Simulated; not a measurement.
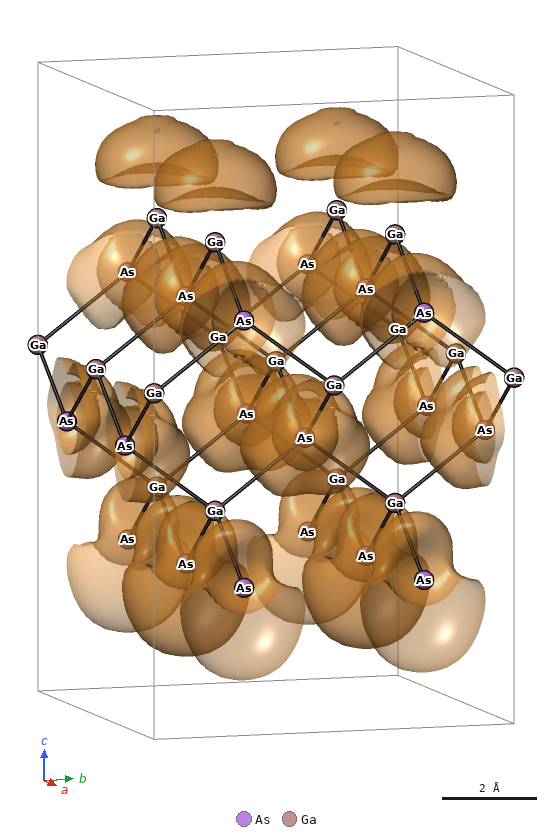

The picture shows: GaAs (slab). Isosurface of the electron localisation function at 0.6 (orange), seen slightly off an axis. Only the valence region is drawn (cores and ρ < 0.01 e/Å³ removed). Sticks mark near contacts.

Level of theory: DFT PBE, scalar-relativistic, plane waves, PAW.

In a PAW calculation such maps are meaningful between the atoms, not at the nuclei.

### Identify the bonds, lone pairs and shells in this picture.

At this value the surface marks out three regions on As in which the atom's valence shell and bonds are merged and one lobe on Ga, pointing away from the bonds (lone pairs), counted in one cell of 6 atoms. Counts are for one cell; the picture repeats the cell along the surface.

Values along some short contacts:
Ga–As (2.47 Å): the ELF peaks at about 0.75 between the atoms. Ga–As (2.52 Å): the ELF peaks at about 0.75 between the atoms.

Cost: the PBE single point behind this (6 atoms in its input) took 39 s of wall time on 4 threads of Intel Xeon at 2.5 GHz (Skylake/Cascade Lake), with a peak memory of 1.1 GiB. The host was shared with other jobs. The program was a development build.
